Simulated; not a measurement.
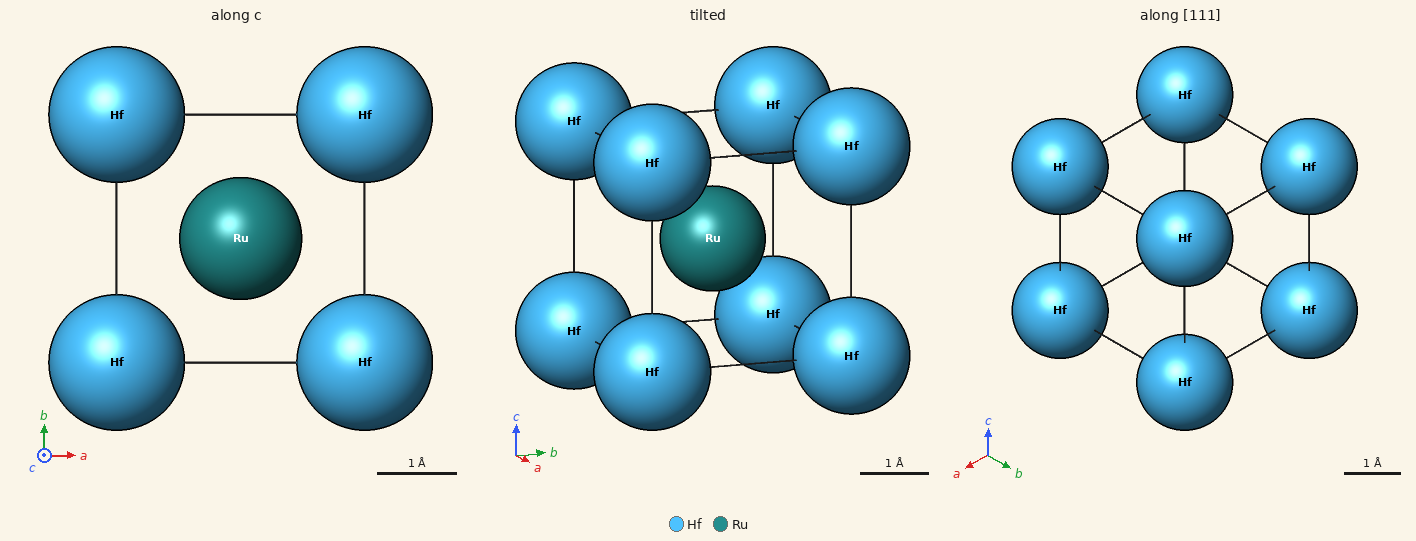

Structure drawing (spheres-only), viewed along the c axis, slightly off an axis and along [111]. Atoms at the boundary of the conventional unit cell (the box) are drawn once for each face, edge or corner they touch.

Question: What is the formula unit?

Answer: HfRu. The cell holds 1 Hf, 1 Ru, counting shared atoms by their share.

Question: What are the crystal system and the lattice centring?

Answer: Primitive cubic.

Question: Give the space group.

Answer: Pm-3m (No. 221), with Hf on 1a and Ru on 1b.

Question: Give the prototype.

Answer: Caesium chloride (CsCl, B2) type.

The cell started as a structure as deposited in the Crystallography Open Database. The cell was then strained or its atoms displaced on purpose. A calculation with the program used it as input.

At this level of theory the cell isn't at rest (compressed, at 17 GPa), so its distances can differ from those at equilibrium, the more so the softer the solid.

Run time: the PBE single point behind this (2 atoms in its input) took 3.2 s of wall time on one thread (processor not recorded). The command was `dft run input.yaml --threads 1 --pin off --max-ram 1331MiB --backend cpu --events-out ev --progress --plain --runs-dir out`. The program was a development build.
